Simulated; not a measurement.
# Run report: HfN, geometry relaxation (part 2 of 2)

The same run, continued: HfN (slab, 36 atoms in the cell); DFT PBE, scalar-relativistic, plane waves, PAW; cutoff 420 eV, 3×8×1 k-mesh, Gaussian smearing of 0.1 eV. The structure derives from an entry of the Crystallography Open Database. The run did not end well. The input holds or restrains some coordinates. It belongs to a series of runs on one base structure; here: flat (0 0 1) slab.

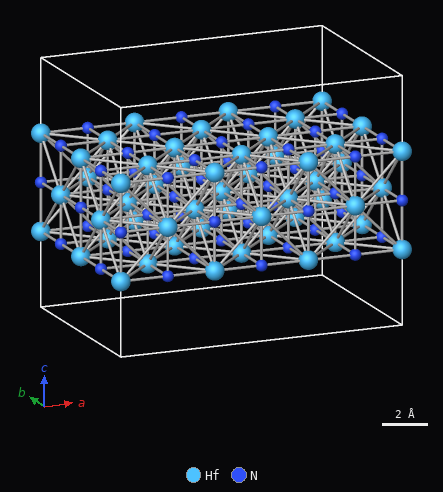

The geometry at step 1 of the log (ball-and-stick view of the 1 × 2 repeat of the cell, with the vacuum cut short, seen slightly off an axis).

The program's output, continued
```
SCF iter   1: F=—  HF=-289944.585307 eV  |F-HF|=—  |Δ(HF+E_count)|=         —  Δρ=2.21e-3  dr2=4.09e-1  ethr=1.81e-4  p=0.145 e·Å  D=2.25e-2 V/Å  ΔV_dip=-0.42 eV  dr2_dipole=1.22e-1  V_vac-E_F(+/−)=2.55/2.97 eV  ⟨swp⟩=2.0  Hψ=6122  notcnv=0  defer=448
efield: sawtooth ramp at fractional position 0.6805 (handed on by an earlier solve), width 0.0400; the density the first Hamiltonian is built on has a dipole p = 0.145 e·Å; the dipole correction subtracts the counter field D = 2.25e-2 V/Å, which shifts the + side's vacuum level by -0.42 eV against the − side's; the planar-averaged density in the ramp window peaks in size at 2.6e-5 e/Å³
preconditioner: auto → LDOS  [metal: Δε(μ)=0.040 eV  Ē_g=17.265 eV  σ=0.100 eV  W_gap=0.22  n_scr=286 (ndim 8)  ℏωp=24.8 eV  f_vac=0.584  D(μ)=15.92/eV (n_scr^D=72)  β→1.0]
SCF iter   2: F=—  HF=-289944.556768 eV  |F-HF|=—  |Δ(HF+E_count)|=   2.85e-2  Δρ=1.18e-3  dr2=2.99e-2  ethr=7.33e-5  p=0.139 e·Å  D=2.15e-2 V/Å  ΔV_dip=-0.40 eV  dr2_dipole=3.31e-5  V_vac-E_F(+/−)=2.58/2.98 eV  ⟨swp⟩=2.0  Hψ=4563  notcnv=0  defer=448
SCF iter   3: F=—  HF=-289944.552155 eV  |F-HF|=—  |Δ(HF+E_count)|=   4.61e-3  Δρ=5.73e-4  dr2=7.98e-3  ethr=5.36e-6  p=0.142 e·Å  D=2.20e-2 V/Å  ΔV_dip=-0.41 eV  dr2_dipole=1.49e-8  V_vac-E_F(+/−)=2.57/2.98 eV  ⟨swp⟩=3.0  Hψ=6315  notcnv=0  defer=448
SCF iter   4: F=—  HF=-289944.549568 eV  |F-HF|=—  |Δ(HF+E_count)|=   2.59e-3  Δρ=8.25e-5  dr2=2.12e-4  ethr=1.43e-6  p=0.138 e·Å  D=2.14e-2 V/Å  ΔV_dip=-0.40 eV  dr2_dipole=6.12e-6  V_vac-E_F(+/−)=2.58/2.98 eV  ⟨swp⟩=2.1  Hψ=5525  notcnv=0  defer=448
SCF iter   5: F=—  HF=-289944.549530 eV  |F-HF|=—  |Δ(HF+E_count)|=   3.76e-5  Δρ=3.45e-5  dr2=6.07e-5  ethr=3.80e-8  p=0.136 e·Å  D=2.11e-2 V/Å  ΔV_dip=-0.40 eV  dr2_dipole=4.54e-6  V_vac-E_F(+/−)=2.58/2.98 eV  ⟨swp⟩=2.5  Hψ=5441  notcnv=0  defer=448
SCF iter   6: F=-289944.549524 eV  HF=-289944.549524 eV  |F-HF|=1.32e-7  |Δ(HF+E_count)|=   6.20e-6  Δρ=1.08e-5  dr2=2.64e-6  ethr=4.33e-9  p=0.135 e·Å  D=2.10e-2 V/Å  ΔV_dip=-0.40 eV  dr2_dipole=3.45e-7  V_vac-E_F(+/−)=2.58/2.98 eV  ⟨swp⟩=13.3  Hψ=17622  notcnv=0
WARN: efield: at this solve's end the planar-averaged density reaches 2.61e-5 e/Å³ inside the ramp window [0.6274, 0.7736] (bound 1e-5 e/Å³); the window's nearer edge stands 5.72 Å from this solve's nearest atom along the axis. Its work functions, free energy, forces, stress, dipole, levels and responses can be off, and this figure does not tell by how much. A short vacuum, a low `basis.ecutwfc` or `basis.ecutrho_ratio` and negative occupations (`scf.occupations.method`) can put density there. See the manual's quickstart, § The vacuum guard
SCF 3 converged in 6 iterations: F = -289944.549524 eV  dr2 = 2.64e-6
relax step   3: F+E_penalty+E_count = -289944.54952404 eV  Δ(F+E_penalty+E_count) = -1.136e-1 eV  max|allowed force component| = 1.544e-1 eV/Å  Δτ_max = 0.0332 Å  (6 SCF iters, dr2 threshold 2.42e-5 eV, accepted)
SCF iter   1: F=—  HF=-289944.563162 eV  |F-HF|=—  |Δ(HF+E_count)|=         —  Δρ=7.40e-4  dr2=1.28e-2  ethr=1.18e-4  p=0.135 e·Å  D=2.10e-2 V/Å  ΔV_dip=-0.40 eV  dr2_dipole=3.87e-3  V_vac-E_F(+/−)=2.58/2.98 eV  ⟨swp⟩=2.0  Hψ=4448  notcnv=0  defer=235
efield: sawtooth ramp at fractional position 0.6805 (handed on by an earlier solve), width 0.0400; the density the first Hamiltonian is built on has a dipole p = 0.135 e·Å; the dipole correction subtracts the counter field D = 2.10e-2 V/Å, which shifts the + side's vacuum level by -0.40 eV against the − side's; the planar-averaged density in the ramp window peaks in size at 2.6e-5 e/Å³
preconditioner: auto → LDOS  [metal: Δε(μ)=0.014 eV  Ē_g=17.272 eV  σ=0.100 eV  W_gap=0.08  n_scr=286 (ndim 8)  ℏωp=24.8 eV  f_vac=0.583  D(μ)=15.45/eV (n_scr^D=72)  β→1.0]
SCF iter   2: F=—  HF=-289944.561489 eV  |F-HF|=—  |Δ(HF+E_count)|=   1.67e-3  Δρ=5.44e-4  dr2=5.77e-3  ethr=2.29e-6  p=0.125 e·Å  D=1.93e-2 V/Å  ΔV_dip=-0.36 eV  dr2_dipole=9.65e-5  V_vac-E_F(+/−)=2.61/2.97 eV  ⟨swp⟩=2.4  Hψ=6276  notcnv=0  defer=292
SCF iter   3: F=—  HF=-289944.560122 eV  |F-HF|=—  |Δ(HF+E_count)|=   1.37e-3  Δρ=1.41e-4  dr2=3.63e-4  ethr=1.03e-6  p=0.128 e·Å  D=1.98e-2 V/Å  ΔV_dip=-0.37 eV  dr2_dipole=8.41e-5  V_vac-E_F(+/−)=2.60/2.97 eV  ⟨swp⟩=2.4  Hψ=5533  notcnv=0  defer=292
SCF iter   4: F=—  HF=-289944.559280 eV  |F-HF|=—  |Δ(HF+E_count)|=   8.42e-4  Δρ=2.27e-5  dr2=9.55e-6  ethr=6.50e-8  p=0.127 e·Å  D=1.97e-2 V/Å  ΔV_dip=-0.37 eV  dr2_dipole=4.25e-6  V_vac-E_F(+/−)=2.60/2.97 eV  ⟨swp⟩=3.0  Hψ=6681  notcnv=0  defer=292
SCF iter   5: F=-289944.559279 eV  HF=-289944.559279 eV  |F-HF|=1.18e-8  |Δ(HF+E_count)|=   3.24e-7  Δρ=7.92e-6  dr2=8.71e-7  ethr=2.67e-10  p=0.126 e·Å  D=1.96e-2 V/Å  ΔV_dip=-0.37 eV  dr2_dipole=2.55e-7  V_vac-E_F(+/−)=2.60/2.97 eV  ⟨swp⟩=13.0  Hψ=18254  notcnv=0
WARN: efield: at this solve's end the planar-averaged density reaches 2.63e-5 e/Å³ inside the ramp window [0.6274, 0.7736] (bound 1e-5 e/Å³); the window's nearer edge stands 5.70 Å from this solve's nearest atom along the axis. Its work functions, free energy, forces, stress, dipole, levels and responses can be off, and this figure does not tell by how much. A short vacuum, a low `basis.ecutwfc` or `basis.ecutrho_ratio` and negative occupations (`scf.occupations.method`) can put density there. See the manual's quickstart, § The vacuum guard
SCF 4 converged in 5 iterations: F = -289944.559279 eV  dr2 = 8.71e-7
relax step   4: F+E_penalty+E_count = -289944.55927948 eV  Δ(F+E_penalty+E_count) = -9.755e-3 eV  max|allowed force component| = 8.770e-2 eV/Å  Δτ_max = 0.0128 Å  (5 SCF iters, dr2 threshold 1.49e-6 eV, accepted)
SCF iter   1: F=—  HF=-289944.563471 eV  |F-HF|=—  |Δ(HF+E_count)|=         —  Δρ=4.21e-4  dr2=3.28e-3  ethr=6.05e-6  p=0.126 e·Å  D=1.96e-2 V/Å  ΔV_dip=-0.37 eV  dr2_dipole=6.14e-4  V_vac-E_F(+/−)=2.60/2.96 eV  ⟨swp⟩=2.0  Hψ=6084  notcnv=0  defer=68
efield: sawtooth ramp at fractional position 0.6805 (handed on by an earlier solve), width 0.0400; the density the first Hamiltonian is built on has a dipole p = 0.126 e·Å; the dipole correction subtracts the counter field D = 1.96e-2 V/Å, which shifts the + side's vacuum level by -0.37 eV against the − side's; the planar-averaged density in the ramp window peaks in size at 2.6e-5 e/Å³
preconditioner: auto → LDOS  [metal: Δε(μ)=0.028 eV  Ē_g=17.273 eV  σ=0.100 eV  W_gap=0.15  n_scr=286 (ndim 8)  ℏωp=24.8 eV  f_vac=0.583  D(μ)=15.08/eV (n_scr^D=64)  β→1.0]
SCF iter   2: F=—  HF=-289944.562983 eV  |F-HF|=—  |Δ(HF+E_count)|=   4.89e-4  Δρ=2.17e-4  dr2=6.78e-4  ethr=5.88e-7  p=0.124 e·Å  D=1.92e-2 V/Å  ΔV_dip=-0.36 eV  dr2_dipole=6.97e-6  V_vac-E_F(+/−)=2.60/2.97 eV  ⟨swp⟩=3.0  Hψ=6045  notcnv=0  defer=81
SCF iter   3: F=—  HF=-289944.562817 eV  |F-HF|=—  |Δ(HF+E_count)|=   1.66e-4  Δρ=7.09e-5  dr2=9.16e-5  ethr=1.22e-7  p=0.125 e·Å  D=1.93e-2 V/Å  ΔV_dip=-0.36 eV  dr2_dipole=1.49e-7  V_vac-E_F(+/−)=2.60/2.97 eV  ⟨swp⟩=2.9  Hψ=6173  notcnv=0  defer=81
SCF iter   4: F=—  HF=-289944.562081 eV  |F-HF|=—  |Δ(HF+E_count)|=   7.37e-4  Δρ=1.67e-5  dr2=6.03e-6  ethr=1.64e-8  p=0.125 e·Å  D=1.93e-2 V/Å  ΔV_dip=-0.36 eV  dr2_dipole=1.58e-6  V_vac-E_F(+/−)=2.60/2.97 eV  ⟨swp⟩=2.9  Hψ=6231  notcnv=0  defer=81
SCF iter   5: F=—  HF=-289944.562080 eV  |F-HF|=—  |Δ(HF+E_count)|=   3.23e-7  Δρ=6.19e-6  dr2=1.02e-6  ethr=1.08e-9  p=0.125 e·Å  D=1.94e-2 V/Å  ΔV_dip=-0.36 eV  dr2_dipole=5.10e-7  V_vac-E_F(+/−)=2.60/2.97 eV  ⟨swp⟩=2.6  Hψ=5220  notcnv=0  defer=81
SCF iter   6: F=—  HF=-289944.562081 eV  |F-HF|=—  |Δ(HF+E_count)|=   6.75e-7  Δρ=3.97e-6  dr2=5.98e-7  ethr=8.62e-11  p=0.125 e·Å  D=1.94e-2 V/Å  ΔV_dip=-0.37 eV  dr2_dipole=2.50e-7  V_vac-E_F(+/−)=2.60/2.97 eV  ⟨swp⟩=11.1  Hψ=17021  notcnv=0
```

Trajectory as extended XYZ (Å, eV, eV/Å), 3 of the 4 frames kept, from step=1 to step=4
```
36
Lattice="13.6434 0.0000 0.0000 0.0000 4.5478 0.0000 0.0000 0.0000 18.8217" Properties=species:S:1:pos:R:3:forces:R:3 step=1 energy=-289943.61741
Hf    0.0000    0.0000    1.5000    0.0000   0.0000   1.3514
N     2.2739    0.0000    1.5000    0.0000   0.0000  -0.8698
Hf    0.0000    2.2739    3.7739    0.0000   0.0000   0.0000
N     2.2739    2.2739    3.7739    0.0000   0.0000   0.0000
Hf    2.2739    0.0000    3.7739    0.0000   0.0000   0.0000
N     0.0000    0.0000    3.7739    0.0000   0.0000   0.0000
Hf    2.2739    2.2739    1.5000    0.0000   0.0000   1.3514
N     0.0000    2.2739    1.5000    0.0000   0.0000  -0.8698
Hf    4.5478    0.0000    1.5000    0.0000   0.0000   1.3514
N     6.8217    0.0000    1.5000    0.0000   0.0000  -0.8698
Hf    4.5478    2.2739    3.7739    0.0000   0.0000   0.0000
N     6.8217    2.2739    3.7739    0.0000   0.0000   0.0000
Hf    6.8217    0.0000    3.7739    0.0000   0.0000   0.0000
N     4.5478    0.0000    3.7739    0.0000   0.0000   0.0000
Hf    6.8217    2.2739    1.5000    0.0000   0.0000   1.3514
N     4.5478    2.2739    1.5000    0.0000   0.0000  -0.8698
Hf    9.0956    0.0000    1.5000    0.0000   0.0000   1.3514
N    11.3695    0.0000    1.5000    0.0000   0.0000  -0.8698
Hf    9.0956    2.2739    3.7739    0.0000   0.0000   0.0000
N    11.3695    2.2739    3.7739    0.0000   0.0000   0.0000
Hf   11.3695    0.0000    3.7739    0.0000   0.0000   0.0000
N     9.0956    0.0000    3.7739    0.0000   0.0000   0.0000
Hf   11.3695    2.2739    1.5000    0.0000   0.0000   1.3514
N     9.0956    2.2739    1.5000    0.0000   0.0000  -0.8698
Hf    0.0000    0.0000    6.0478    0.0000   0.0000  -1.3515
N     2.2739    0.0000    6.0478    0.0000   0.0000   0.8698
Hf    2.2739    2.2739    6.0478    0.0000   0.0000  -1.3515
N     0.0000    2.2739    6.0478    0.0000   0.0000   0.8698
Hf    4.5478    0.0000    6.0478    0.0000   0.0000  -1.3515
N     6.8217    0.0000    6.0478    0.0000   0.0000   0.8698
Hf    6.8217    2.2739    6.0478    0.0000   0.0000  -1.3515
N     4.5478    2.2739    6.0478    0.0000   0.0000   0.8698
Hf    9.0956    0.0000    6.0478    0.0000   0.0000  -1.3515
N    11.3695    0.0000    6.0478    0.0000   0.0000   0.8698
Hf   11.3695    2.2739    6.0478    0.0000   0.0000  -1.3515
N     9.0956    2.2739    6.0478    0.0000   0.0000   0.8698
36
Lattice="13.6434 0.0000 0.0000 0.0000 4.5478 0.0000 0.0000 0.0000 18.8217" Properties=species:S:1:pos:R:3:forces:R:3 step=3 energy=-289944.54952
Hf    0.0000    0.0000    1.5000    0.0000   0.0000   1.1676
N     2.2739    0.0000    1.5000    0.0000   0.0000  -1.1190
Hf    0.0000    2.2739    3.7440    0.0000   0.0000   0.0079
N     2.2739    2.2739    3.6883    0.0000   0.0000  -0.1544
Hf    2.2739    0.0000    3.7440    0.0000   0.0000   0.0079
N     0.0000    0.0000    3.6883    0.0000   0.0000  -0.1544
Hf    2.2739    2.2739    1.5000    0.0000   0.0000   1.1676
N     0.0000    2.2739    1.5000    0.0000   0.0000  -1.1190
Hf    4.5478    0.0000    1.5000    0.0000   0.0000   1.1676
N     6.8217    0.0000    1.5000    0.0000   0.0000  -1.1190
Hf    4.5478    2.2739    3.7440    0.0000   0.0000   0.0079
N     6.8217    2.2739    3.6883    0.0000   0.0000  -0.1544
Hf    6.8217    0.0000    3.7440    0.0000   0.0000   0.0079
N     4.5478    0.0000    3.6883    0.0000   0.0000  -0.1544
Hf    6.8217    2.2739    1.5000    0.0000   0.0000   1.1676
N     4.5478    2.2739    1.5000    0.0000   0.0000  -1.1190
Hf    9.0956    0.0000    1.5000    0.0000   0.0000   1.1676
N    11.3695    0.0000    1.5000    0.0000   0.0000  -1.1190
Hf    9.0956    2.2739    3.7440    0.0000   0.0000   0.0079
N    11.3695    2.2739    3.6883    0.0000   0.0000  -0.1544
Hf   11.3695    0.0000    3.7440    0.0000   0.0000   0.0079
N     9.0956    0.0000    3.6883    0.0000   0.0000  -0.1544
Hf   11.3695    2.2739    1.5000    0.0000   0.0000   1.1676
N     9.0956    2.2739    1.5000    0.0000   0.0000  -1.1190
Hf    0.0000    0.0000    5.8821    0.0000   0.0000  -0.0031
N     2.2739    0.0000    6.0932    0.0000   0.0000   0.1007
Hf    2.2739    2.2739    5.8821    0.0000   0.0000  -0.0031
N     0.0000    2.2739    6.0932    0.0000   0.0000   0.1007
Hf    4.5478    0.0000    5.8821    0.0000   0.0000  -0.0031
N     6.8217    0.0000    6.0932    0.0000   0.0000   0.1007
Hf    6.8217    2.2739    5.8821    0.0000   0.0000  -0.0031
N     4.5478    2.2739    6.0932    0.0000   0.0000   0.1007
Hf    9.0956    0.0000    5.8821    0.0000   0.0000  -0.0031
N    11.3695    0.0000    6.0932    0.0000   0.0000   0.1007
Hf   11.3695    2.2739    5.8821    0.0000   0.0000  -0.0031
N     9.0956    2.2739    6.0932    0.0000   0.0000   0.1007
36
Lattice="13.6434 0.0000 0.0000 0.0000 4.5478 0.0000 0.0000 0.0000 18.8217" Properties=species:S:1:pos:R:3:forces:R:3 step=4 energy=-289944.55928
Hf    0.0000    0.0000    1.5000    0.0000   0.0000   1.1180
N     2.2739    0.0000    1.5000    0.0000   0.0000  -1.1197
Hf    0.0000    2.2739    3.7423    0.0000   0.0000   0.0561
N     2.2739    2.2739    3.6788    0.0000   0.0000  -0.0877
Hf    2.2739    0.0000    3.7423    0.0000   0.0000   0.0561
N     0.0000    0.0000    3.6788    0.0000   0.0000  -0.0877
Hf    2.2739    2.2739    1.5000    0.0000   0.0000   1.1180
N     0.0000    2.2739    1.5000    0.0000   0.0000  -1.1197
Hf    4.5478    0.0000    1.5000    0.0000   0.0000   1.1180
N     6.8217    0.0000    1.5000    0.0000   0.0000  -1.1197
Hf    4.5478    2.2739    3.7423    0.0000   0.0000   0.0561
N     6.8217    2.2739    3.6788    0.0000   0.0000  -0.0877
Hf    6.8217    0.0000    3.7423    0.0000   0.0000   0.0561
N     4.5478    0.0000    3.6788    0.0000   0.0000  -0.0877
Hf    6.8217    2.2739    1.5000    0.0000   0.0000   1.1180
N     4.5478    2.2739    1.5000    0.0000   0.0000  -1.1197
Hf    9.0956    0.0000    1.5000    0.0000   0.0000   1.1180
N    11.3695    0.0000    1.5000    0.0000   0.0000  -1.1197
Hf    9.0956    2.2739    3.7423    0.0000   0.0000   0.0561
N    11.3695    2.2739    3.6788    0.0000   0.0000  -0.0877
Hf   11.3695    0.0000    3.7423    0.0000   0.0000   0.0561
N     9.0956    0.0000    3.6788    0.0000   0.0000  -0.0877
Hf   11.3695    2.2739    1.5000    0.0000   0.0000   1.1180
N     9.0956    2.2739    1.5000    0.0000   0.0000  -1.1197
Hf    0.0000    0.0000    5.8786    0.0000   0.0000   0.0403
N     2.2739    0.0000    6.1060    0.0000   0.0000  -0.0071
Hf    2.2739    2.2739    5.8786    0.0000   0.0000   0.0403
N     0.0000    2.2739    6.1060    0.0000   0.0000  -0.0071
Hf    4.5478    0.0000    5.8786    0.0000   0.0000   0.0403
N     6.8217    0.0000    6.1060    0.0000   0.0000  -0.0071
Hf    6.8217    2.2739    5.8786    0.0000   0.0000   0.0403
N     4.5478    2.2739    6.1060    0.0000   0.0000  -0.0071
Hf    9.0956    0.0000    5.8786    0.0000   0.0000   0.0403
N    11.3695    0.0000    6.1060    0.0000   0.0000  -0.0071
Hf   11.3695    2.2739    5.8786    0.0000   0.0000   0.0403
N     9.0956    2.2739    6.1060    0.0000   0.0000  -0.0071
```

What the run reported

- outcome: stopped at the time limit
- hardware: 4 threads of Intel Xeon @ 2.50GHz (Skylake/Cascade Lake), 189 GiB of memory available, shared host
- wall time: 23 min (CPU time 76 min)
- peak memory: 7.7 GiB

What went wrong

The run was cut off by its time limit, so the output is incomplete. Warnings of the run: the density in the vacuum is higher than it should be, so vacuum levels may be off.
